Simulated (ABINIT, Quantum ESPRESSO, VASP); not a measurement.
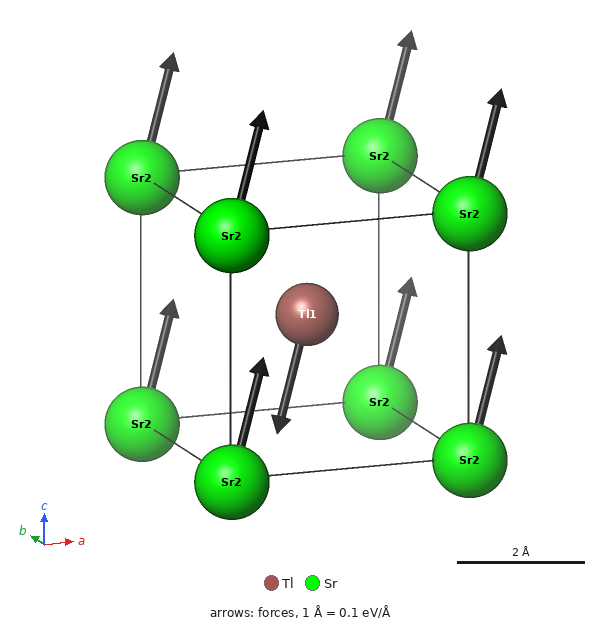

SrTl (2 atoms) with its atoms moved off their places at random, by some hundredths of an ångström. The arrows are the forces from VASP (PBE potentials, release 64 Tl_d, Sr_sv). The parent cell is a structure as deposited in the Crystallography Open Database.

```
Tl Sr
1.0
     4.03200    0.00000    0.00000
     0.00000    4.03200    0.00000
     0.00000    0.00000    4.03200
Tl Sr
1 1
Direct
  0.51050 0.49980 0.50530
  0.00426 0.99593 0.98834
```

The same cell was run in three programs or potential sets. Alike in all runs: functional PBE; k mesh 7 × 7 × 7 on the run's cell of 2 atoms; occupations fermi-dirac, width 0.05 eV; no spin polarisation; no spin-orbit coupling. The table gives the Cartesian components of the force on Tl1; with the net force removed, that on Sr2 is equal and opposite.

```tsv
program	Fx on Tl1 (eV/Å)	Fy on Tl1 (eV/Å)	Fz on Tl1 (eV/Å)
VASP (PBE potentials, release 64 Tl_d, Sr_sv)	-0.051	-0.032	-0.138
Quantum ESPRESSO (SSSP 1.3 efficiency)	?	?	?
ABINIT (JTH PAW PBE v2.0)	-0.050	-0.032	-0.136
```

Estimate the row of Quantum ESPRESSO (SSSP 1.3 efficiency).

Answer. (-0.051, -0.031, -0.136) eV/Å on Tl1. The medians of the other rows are -0.050, -0.032, -0.137 eV/Å.

How well do the programs agree?

Answer. The size of the force spans 0.148 to 0.150 eV/Å. All rows lie within 0.002 eV/Å of the median force vectors. With one functional throughout, the spread comes from potentials, basis sets and numerical settings. Deviations count direction as well as size.

Caveat: spin-orbit coupling matters for Tl, in volumes and forces too.

Wall-clock times with 2 atoms in the input: PBE single point in Quantum ESPRESSO, 73 s on one thread of Intel Xeon 6975P-C (Granite Rapids). The times give a sense of scale. The hosts were shared, so the times are rough. The version of Quantum ESPRESSO was 7.5.
